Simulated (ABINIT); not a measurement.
Te: geometry relaxation (part 2 of 2)

Te (3 atoms in the cell); Kohn-Sham DFT of a periodic cell, PBE, SG15 NC PBE v1.2 (ABINIT 10.8.3); cutoff 816.34 eV, 5×5×4 k-mesh, fermi-dirac of 0.05 eV. The structure derives from an entry of the Crystallography Open Database. The run did not end well.

Geometry of the input (Å; fractional positions):
```
4.4540  0.0000  0.0000
-2.2270  3.8573  0.0000
0.0000  0.0000  5.9240
Te 0.7310  0.7310  0.0000
Te -0.0000  0.2690  0.6667
Te 0.2690  0.0000  0.3333
```

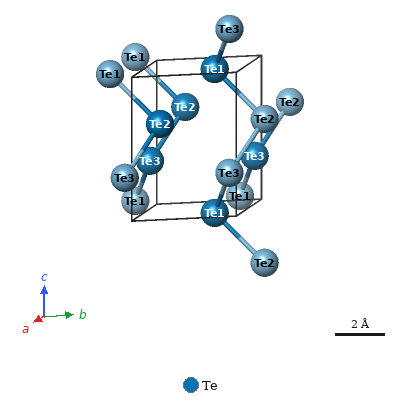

**Figure 1.** The geometry at step 2 of the log (ball-and-stick view of the cell of the calculation, seen slightly off an axis; neighbours outside the cell are drawn fainter; atoms are numbered from 1 in the order of the input).

## The program's output, continued
```
 Cartesian coordinates (xcart) [bohr]
  3.07912361051603E+00  5.33319853642125E+00 -2.07570705881880E-16
 -1.13551209290236E+00  1.96676463755110E+00  7.47852282930134E+00
  2.27102418577775E+00 -5.40305812977323E-16  3.73926141465067E+00
 Reduced coordinates (xred)
  7.30578827498267E-01  7.30578827498267E-01 -1.85037170770859E-17
 -7.18224673230647E-17  2.69421172501733E-01  6.66666666666667E-01
  2.69421172501733E-01 -7.40148683083438E-17  3.33333333333333E-01
 Cartesian forces (fcart) [Ha/bohr]; max,rms= 2.78063E-03 1.60540E-03 (free atoms)
 -1.39031444193748E-03 -2.40809525187013E-03  3.07243017933405E-27
 -1.39031444193748E-03  2.40809525185106E-03  3.07243017933405E-27
  2.78062888387495E-03  1.90734088838566E-14 -6.14486035866810E-27
 Gradient of E wrt nuclear positions in reduced coordinates (gred)
  1.17193377720000E-02  1.17193377720000E-02 -3.44658588563762E-26
  1.17193377720000E-02 -2.34386755440001E-02 -3.44658588563762E-26
 -2.34386755440001E-02  1.17193377720000E-02  6.89317177127523E-26
 Scale of Primitive Cell (acell) [bohr]
  8.42927140688298E+00  8.42927140709673E+00  1.12177842439520E+01
 Real space primitive translations (rprimd) [bohr]
  8.42927140688298E+00  0.00000000000000E+00  0.00000000000000E+00
 -4.21463570349156E+00  7.29996317397236E+00  0.00000000000000E+00
  0.00000000000000E+00  0.00000000000000E+00  1.12177842439520E+01
 Unitary Cell Volume (ucvol) [Bohr^3]=  6.90268078039487E+02
 Angles (23,13,12)= [degrees]
  9.00000000000000E+01  9.00000000000000E+01  1.19999999999554E+02
 Lengths [Bohr]
  8.42927140688298E+00  8.42927140709673E+00  1.12177842439520E+01
 Stress tensor in cartesian coordinates (strten) [Ha/bohr^3]
 -4.01963962762091E-05  8.46199012680646E-14  0.00000000000000E+00
  8.46199012680646E-14 -4.01963970126807E-05  0.00000000000000E+00
  0.00000000000000E+00  0.00000000000000E+00 -5.47705967479540E-05
 Total energy (etotal) [Ha]= -2.62168263192893E+02

 Difference of energy with previous step (new-old):
           Absolute (Ha)=-2.11776E-04
           Relative     =-8.07788E-07

--- Iteration: ( 3/50) Internal Cycle: (1/1)
--------------------------------------------------------------------------------

---SELF-CONSISTENT-FIELD CONVERGENCE--------------------------------------------

--- !BeginCycle
iteration_state: {dtset: 1, itime: 3, icycle: 1, }
solver: {iscf: 7, nstep: 80, nline: 4, wfoptalg: 0, }
tolerances: {tolvrs: 1.00E-12, }
...

     iter   Etot(hartree)      deltaE(h)  residm     vres2
 ETOT  1  -262.15732616737    -2.622E+02 1.322E-05 1.075E+02
 ETOT  2  -262.16827861702    -1.095E-02 4.382E-06 3.775E+00
 ETOT  3  -262.16859306726    -3.145E-04 5.735E-06 7.989E-01
 ETOT  4  -262.16866075805    -6.769E-05 2.234E-06 9.192E-02
 ETOT  5  -262.16867406363    -1.331E-05 5.424E-07 2.606E-03
 ETOT  6  -262.16867423028    -1.667E-07 4.854E-08 5.344E-05
 ETOT  7  -262.16867423449    -4.201E-09 4.482E-08 4.999E-06
 ETOT  8  -262.16867423515    -6.617E-10 9.760E-09 1.200E-06
 ETOT  9  -262.16867423535    -1.999E-10 1.465E-08 3.448E-07
 ETOT 10  -262.16867423542    -6.833E-11 3.570E-09 4.489E-08
 ETOT 11  -262.16867423542    -6.253E-13 5.988E-09 3.375E-09
 ETOT 12  -262.16867423542    -5.684E-13 1.460E-09 3.185E-11
 ETOT 13  -262.16867423541     4.320E-12 2.557E-09 3.819E-13

 At SCF step   13       vres2   =  3.82E-13 < tolvrs=  1.00E-12 =>converged.

 Cartesian components of stress tensor (hartree/bohr^3)
  sigma(1 1)= -4.84875572E-06  sigma(3 2)=  0.00000000E+00
  sigma(2 2)= -4.84875643E-06  sigma(3 1)=  0.00000000E+00
  sigma(3 3)= -9.43941958E-07  sigma(2 1)=  8.13639072E-14

--- !ResultsGS
iteration_state: {dtset: 1, itime: 3, icycle: 1, }
comment   : Summary of ground state results
lattice_vectors:
- [  8.4822676,   0.0000000,   0.0000000, ]
- [ -4.2411338,   7.3458592,   0.0000000, ]
- [  0.0000000,   0.0000000,  11.3138304, ]
lattice_lengths: [   8.48227,    8.48227,   11.31383, ]
lattice_angles: [ 90.000,  90.000, 120.000, ] # degrees, (23, 13, 12)
lattice_volume:   7.0495961E+02
convergence: {deltae:  4.320E-12, res2:  3.819E-13, residm:  2.557E-09, diffor: null, }
etotal    :  -2.62168674E+02
entropy   :   0.00000000E+00
fermie    :   1.74910252E-01
cartesian_stress_tensor: # hartree/bohr^3
- [ -4.84875572E-06,   8.13639072E-14,   0.00000000E+00, ]
- [  8.13639072E-14,  -4.84875643E-06,   0.00000000E+00, ]
- [  0.00000000E+00,   0.00000000E+00,  -9.43941958E-07, ]
pressure_GPa:   1.0436E-01
xred      :
- [  7.2886E-01,   7.2886E-01,  -1.8504E-17, Te]
- [ -7.1822E-17,   2.7114E-01,   6.6667E-01, Te]
- [  2.7114E-01,  -7.4015E-17,   3.3333E-01, Te]
cartesian_forces: # hartree/bohr
- [  8.56788354E-05,   1.48400096E-04,  -4.87415598E-26, ]
- [  8.56788354E-05,  -1.48400096E-04,   4.87415598E-26, ]
- [ -1.71357671E-04,  -1.17543426E-15,   0.00000000E+00, ]
force_length_stats: {min:   1.71357671E-04, max:   1.71357671E-04, mean:   1.71357671E-04, }
...

 Integrated electronic density in atomic spheres:
 ------------------------------------------------
 Atom  Sphere_radius  Integrated_density
    1        2.00000         11.87195848
    2        2.00000         11.87195848
    3        2.00000         11.87195848

---OUTPUT-----------------------------------------------------------------------

 Cartesian coordinates (xcart) [bohr]
  3.09119220145624E+00  5.35410194910632E+00 -2.09347917206443E-16
 -1.14994159929917E+00  1.99175727575896E+00  7.54255361537379E+00
  2.29988319857101E+00 -5.43702803140036E-16  3.77127680768690E+00
 Reduced coordinates (xred)
  7.28859863116219E-01  7.28859863116219E-01 -1.85037170770859E-17
 -7.18224673230646E-17  2.71140136883781E-01  6.66666666666667E-01
  2.71140136883781E-01 -7.40148683083438E-17  3.33333333333333E-01
 Cartesian forces (fcart) [Ha/bohr]; max,rms= 1.71358E-04 9.89334E-05 (free atoms)
  8.56788353554183E-05  1.48400095965071E-04 -4.87415597619357E-26
  8.56788353554183E-05 -1.48400095963896E-04  4.87415597619357E-26
 -1.71357670710837E-04 -1.17543426349233E-15  0.00000000000000E+00
 Gradient of E wrt nuclear positions in reduced coordinates (gred)
 -7.26750809274396E-04 -7.26750809274396E-04  5.51453741702018E-25
 -7.26750809274396E-04  1.45350161854879E-03 -5.51453741702018E-25
  1.45350161854879E-03 -7.26750809274396E-04 -0.00000000000000E+00
 Scale of Primitive Cell (acell) [bohr]
  8.48226760155694E+00  8.48226760177203E+00  1.13138304230607E+01
 Real space primitive translations (rprimd) [bohr]
  8.48226760155694E+00  0.00000000000000E+00  0.00000000000000E+00
 -4.24113380082886E+00  7.34585922486528E+00  0.00000000000000E+00
  0.00000000000000E+00  0.00000000000000E+00  1.13138304230607E+01
 Unitary Cell Volume (ucvol) [Bohr^3]=  7.04959611258214E+02
 Angles (23,13,12)= [degrees]
  9.00000000000000E+01  9.00000000000000E+01  1.19999999999554E+02
 Lengths [Bohr]
  8.48226760155694E+00  8.48226760177203E+00  1.13138304230607E+01
 Stress tensor in cartesian coordinates (strten) [Ha/bohr^3]
 -4.84875571750767E-06  8.13639071507437E-14  0.00000000000000E+00
  8.13639071507437E-14 -4.84875642562353E-06  0.00000000000000E+00
  0.00000000000000E+00  0.00000000000000E+00 -9.43941958082492E-07
 Total energy (etotal) [Ha]= -2.62168674235413E+02

 Difference of energy with previous step (new-old):
           Absolute (Ha)=-4.11043E-04
           Relative     =-1.56786E-06

--- Iteration: ( 4/50) Internal Cycle: (1/1)
--------------------------------------------------------------------------------

---SELF-CONSISTENT-FIELD CONVERGENCE--------------------------------------------

--- !BeginCycle
iteration_state: {dtset: 1, itime: 4, icycle: 1, }
solver: {iscf: 7, nstep: 80, nline: 4, wfoptalg: 0, }
tolerances: {tolvrs: 1.00E-12, }
...

     iter   Etot(hartree)      deltaE(h)  residm     vres2
 ETOT  1  -262.16863317726    -2.622E+02 3.386E-08 4.013E-01
 ETOT  2  -262.16867475875    -4.158E-05 1.692E-08 1.450E-02
 ETOT  3  -262.16867594040    -1.182E-06 2.203E-08 2.742E-03
 ETOT  4  -262.16867613579    -1.954E-07 8.233E-09 3.119E-04
 ETOT  5  -262.16867618287    -4.708E-08 3.011E-09 1.128E-05
 ETOT  6  -262.16867618378    -9.097E-10 5.112E-10 1.969E-07
 ETOT  7  -262.16867618380    -2.007E-11 5.071E-10 1.008E-08
 ETOT  8  -262.16867618380    -5.684E-14 1.302E-10 1.619E-09
 ETOT  9  -262.16867618380    -4.547E-13 1.771E-10 5.716E-10
 ETOT 10  -262.16867618380     5.912E-12 4.914E-11 1.000E-10
 ETOT 11  -262.16867618380    -3.865E-12 6.864E-11 6.806E-12
 ETOT 12  -262.16867618380     1.478E-12 1.964E-11 3.017E-13

 At SCF step   12       vres2   =  3.02E-13 < tolvrs=  1.00E-12 =>converged.

 Cartesian components of stress tensor (hartree/bohr^3)
  sigma(1 1)= -2.97604237E-06  sigma(3 2)=  0.00000000E+00
  sigma(2 2)= -2.97604308E-06  sigma(3 1)=  0.00000000E+00
  sigma(3 3)=  1.78740751E-06  sigma(2 1)=  8.11624593E-14

--- !ResultsGS
iteration_state: {dtset: 1, itime: 4, icycle: 1, }
comment   : Summary of ground state results
lattice_vectors:
- [  8.4859891,   0.0000000,   0.0000000, ]
- [ -4.2429946,   7.3490822,   0.0000000, ]
- [  0.0000000,   0.0000000,  11.3185180, ]
lattice_lengths: [   8.48599,    8.48599,   11.31852, ]
lattice_angles: [ 90.000,  90.000, 120.000, ] # degrees, (23, 13, 12)
lattice_volume:   7.0587068E+02
convergence: {deltae:  1.478E-12, res2:  3.017E-13, residm:  1.964E-11, diffor: null, }
etotal    :  -2.62168676E+02
entropy   :   0.00000000E+00
fermie    :   1.74353385E-01
cartesian_stress_tensor: # hartree/bohr^3
- [ -2.97604237E-06,   8.11624593E-14,   0.00000000E+00, ]
- [  8.11624593E-14,  -2.97604308E-06,   0.00000000E+00, ]
- [  0.00000000E+00,   0.00000000E+00,   1.78740751E-06, ]
pressure_GPa:   4.0843E-02
xred      :
- [  7.2880E-01,   7.2880E-01,  -1.8504E-17, Te]
- [ -7.1822E-17,   2.7120E-01,   6.6667E-01, Te]
- [  2.7120E-01,  -7.4015E-17,   3.3333E-01, Te]
cartesian_forces: # hartree/bohr
- [  1.58037770E-04,   2.73729446E-04,   2.56294724E-26, ]
- [  1.58037770E-04,  -2.73729446E-04,   2.56294724E-26, ]
- [ -3.16075539E-04,  -2.16809130E-15,  -5.12589448E-26, ]
force_length_stats: {min:   3.16075539E-04, max:   3.16075539E-04, mean:   3.16075539E-04, }
...

 Integrated electronic density in atomic spheres:
 ------------------------------------------------
 Atom  Sphere_radius  Integrated_density
    1        2.00000         11.87421860
    2        2.00000         11.87421860
    3        2.00000         11.87421860

---OUTPUT-----------------------------------------------------------------------

 Cartesian coordinates (xcart) [bohr]
  3.09231021073406E+00  5.35603839797892E+00 -2.09434655339533E-16
 -1.15068435393397E+00  1.99304376452402E+00  7.54567868596473E+00
  2.30136870784060E+00 -5.43941348444854E-16  3.77283934298236E+00
 Reduced coordinates (xred)
  7.28803717191640E-01  7.28803717191640E-01 -1.85037170770859E-17
 -7.18224673230646E-17  2.71196282808360E-01  6.66666666666667E-01
  2.71196282808360E-01 -7.40148683083438E-17  3.33333333333333E-01
 Cartesian forces (fcart) [Ha/bohr]; max,rms= 3.16076E-04 1.82486E-04 (free atoms)
  1.58037769605298E-04  2.73729446464153E-04  2.56294723949373E-26
  1.58037769605298E-04 -2.73729446461985E-04  2.56294723949373E-26
 -3.16075539210595E-04 -2.16809129846114E-15 -5.12589447898745E-26
 Gradient of E wrt nuclear positions in reduced coordinates (gred)
 -1.34110679490236E-03 -1.34110679490236E-03 -2.90087645374499E-25
 -1.34110679490236E-03  2.68221358980473E-03 -2.90087645374499E-25
  2.68221358980473E-03 -1.34110679490236E-03  5.80175290748998E-25
 Scale of Primitive Cell (acell) [bohr]
  8.48598912938220E+00  8.48598912959738E+00  1.13185180289471E+01
 Real space primitive translations (rprimd) [bohr]
  8.48598912938220E+00  0.00000000000000E+00  0.00000000000000E+00
 -4.24299456474151E+00  7.34908216250294E+00  0.00000000000000E+00
  0.00000000000000E+00  0.00000000000000E+00  1.13185180289471E+01
 Unitary Cell Volume (ucvol) [Bohr^3]=  7.05870676805137E+02
 Angles (23,13,12)= [degrees]
  9.00000000000000E+01  9.00000000000000E+01  1.19999999999554E+02
 Lengths [Bohr]
  8.48598912938220E+00  8.48598912959738E+00  1.13185180289471E+01
 Stress tensor in cartesian coordinates (strten) [Ha/bohr^3]
 -2.97604237469926E-06  8.11624593298176E-14  0.00000000000000E+00
  8.11624593298176E-14 -2.97604308109774E-06  0.00000000000000E+00
  0.00000000000000E+00  0.00000000000000E+00  1.78740750788643E-06
 Total energy (etotal) [Ha]= -2.62168676183800E+02

 Difference of energy with previous step (new-old):
           Absolute (Ha)=-1.94839E-06
           Relative     =-7.43181E-09

--- Iteration: ( 5/50) Internal Cycle: (1/1)
--------------------------------------------------------------------------------

---SELF-CONSISTENT-FIELD CONVERGENCE--------------------------------------------

--- !BeginCycle
iteration_state: {dtset: 1, itime: 5, icycle: 1, }
solver: {iscf: 7, nstep: 80, nline: 4, wfoptalg: 0, }
tolerances: {tolvrs: 1.00E-12, }
...

     iter   Etot(hartree)      deltaE(h)  residm     vres2
 ETOT  1  -262.16866476118    -2.622E+02 1.095E-08 1.130E-01
 ETOT  2  -262.16867697960    -1.222E-05 9.020E-09 4.087E-03
```

## Trajectory as extended XYZ (Å, eV, eV/Å), 4 frames, from step=0 to step=3
```
3
Lattice="4.4540 0.0000 0.0000 -2.2270 3.8573 0.0000 0.0000 0.0000 5.9240" Properties=species:S:1:pos:R:3:forces:R:3 step=0 energy=-7133.95611
Te    1.6279    2.8197    0.0000   -0.0911  -0.1579   0.0000
Te   -0.5991    1.0376    3.9493   -0.0911   0.1579   0.0000
Te    1.1981    0.0000    1.9747    0.1823   0.0000   0.0000
3
Lattice="4.4606 0.0000 0.0000 -2.2303 3.8630 0.0000 0.0000 0.0000 5.9362" Properties=species:S:1:pos:R:3:forces:R:3 step=1 energy=-7133.96187
Te    1.6294    2.8222    0.0000   -0.0715  -0.1238   0.0000
Te   -0.6009    1.0408    3.9575   -0.0715   0.1238   0.0000
Te    1.2018    0.0000    1.9787    0.1430   0.0000   0.0000
3
Lattice="4.4886 0.0000 0.0000 -2.2443 3.8873 0.0000 0.0000 0.0000 5.9870" Properties=species:S:1:pos:R:3:forces:R:3 step=2 energy=-7133.97306
Te    1.6358    2.8333    0.0000    0.0044   0.0076   0.0000
Te   -0.6085    1.0540    3.9913    0.0044  -0.0076   0.0000
Te    1.2170    0.0000    1.9957   -0.0088   0.0000   0.0000
3
Lattice="4.4906 0.0000 0.0000 -2.2453 3.8890 0.0000 0.0000 0.0000 5.9895" Properties=species:S:1:pos:R:3:forces:R:3 step=3 energy=-7133.97311
Te    1.6364    2.8343    0.0000    0.0081   0.0141   0.0000
Te   -0.6089    1.0547    3.9930    0.0081  -0.0141   0.0000
Te    1.2178    0.0000    1.9965   -0.0163   0.0000   0.0000
```

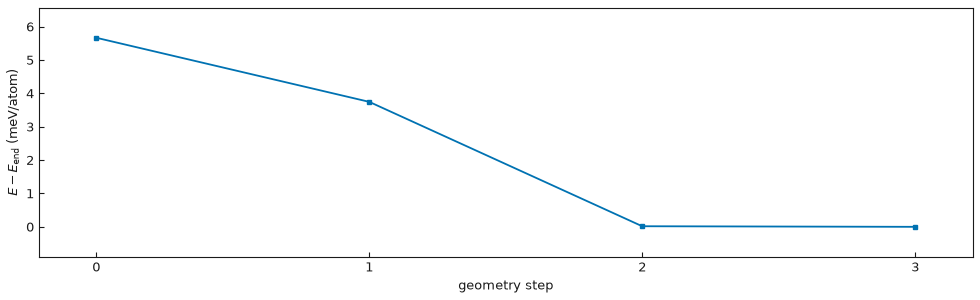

**Figure 2.** Progress of the relaxation, step by step (steps are counted from 0).

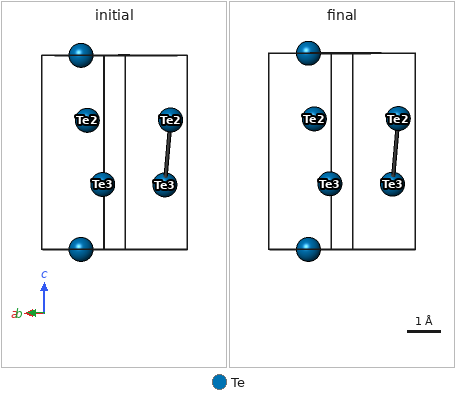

**Figure 3.** Before (left) and after (right) the relaxation, at one scale (ball-and-stick view of the cell of the calculation, seen at an oblique angle). The run was cut off at its time limit before it had confirmed the relaxation, so the last structure need not be the relaxed one. Over 3 geometry steps the energy falls by 5.7 meV per atom. The largest force component goes from 0.18 to 0.016 eV/Å. The largest moves relative to the cell, 0.010 Å, are those of Te1, Te2 and Te3. The drawn cell changes as follows: a = b 4.454 → 4.491 Å (+0.8 %), c 5.924 → 5.990 Å (+1.1 %); the volume changes by +2.8 %. Among the contacts that change: Te1–Te2 2.865 → 2.904 Å. The space group stays P3_121 (No. 152). (Atoms are counted from 1 in the order of the input.)

## Outcome

- outcome: stopped at the time limit
- space group (tolerance 0.01 Å): P3₁21 (152)
- electrons treated: 48
- free energy: −7133.9731 eV
- gap on the k-point mesh: 0.54 eV
- pressure: 0.04 GPa
- final volume: 104.60 Å³
- largest force (length of the vector) at the end: 0.016 eV/Å
- final cell: a = 4.491 Å, b = 4.491 Å, c = 5.990 Å, α = 90.00°, β = 90.00°, γ = 120.00°
- hardware: 1 thread of Intel Xeon @ 2.50GHz (Skylake/Cascade Lake), 189 GiB of memory available, shared host

## What went wrong

The run was cut off by its time limit, so the output is incomplete.
